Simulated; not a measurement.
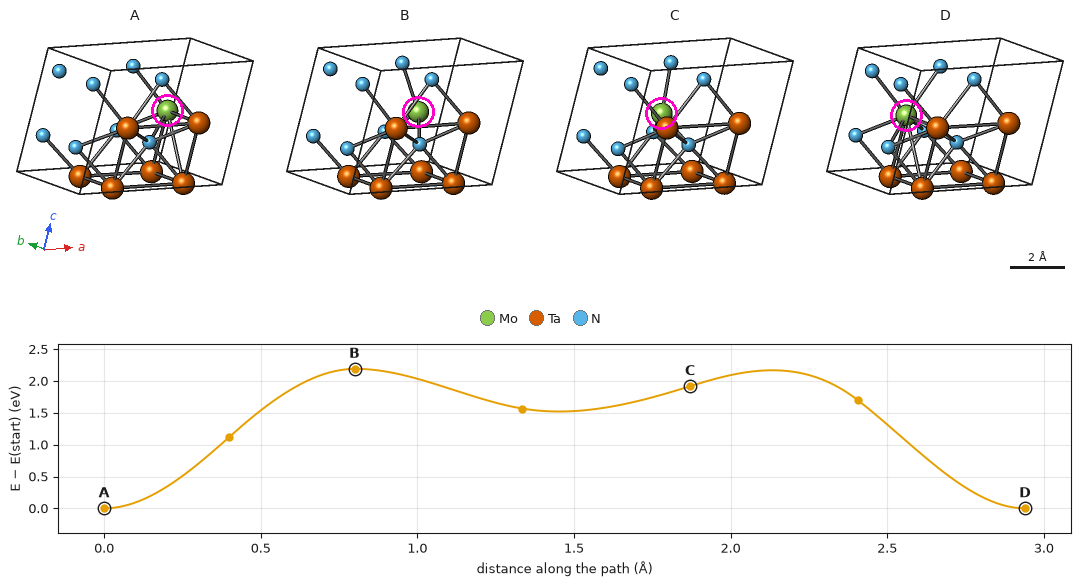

A search for the minimum-energy path of a defect cell of composition Ta6MoN8 (15 atoms in the cell) by the nudged elastic band. Images are numbered from 0 (start) to 6 (end). Frames A to D are images 0, 2, 4, 6. The picture is a ball-and-stick view of the simulation cell (origin moved), seen slightly off an axis. The moving atom is ringed, with any periodic copies. Bonds to atoms that aren't drawn are left out.

The calculation used DFT PBE, scalar-relativistic, plane waves, PAW. Run with plane-wave cutoff 420 eV; k-point mesh 4 × 5 × 5; Gaussian smearing 0.1 eV; 5 movable images; climbing image.

> Describe the mechanism and the energy profile.

The path has more than one stage, and so few images may leave a stage unresolved. The Mo atom travels furthest, 2.90 Å from end to end, along −a, on a straight line. At the highest image its nearest neighbour (N) is 2.00 Å away, against 2.25 Å at the start, and the surrounding atoms stand up to 0.12 Å off the mean of their end positions. The two ends have the same energy, and the highest point, image 2, lies 2.19 eV above the start. The profile has 2 maxima (images 2, 4) with a dip at image 3 (+1.57 eV), so the process runs in steps. The band converged in 7 iterations. The largest component of the band force went from 6.4 to 0.046 eV/Å. The climbing image converged on the top of the path. Its curvatures weren't checked.

Limits of the set-up: the periodic images lie only 5.8 Å apart, so the values are limited by the cell's size.

Cost: 19 min on 4 threads of Arm Neoverse V2, with other jobs on the host, peak memory 2.9 GiB.
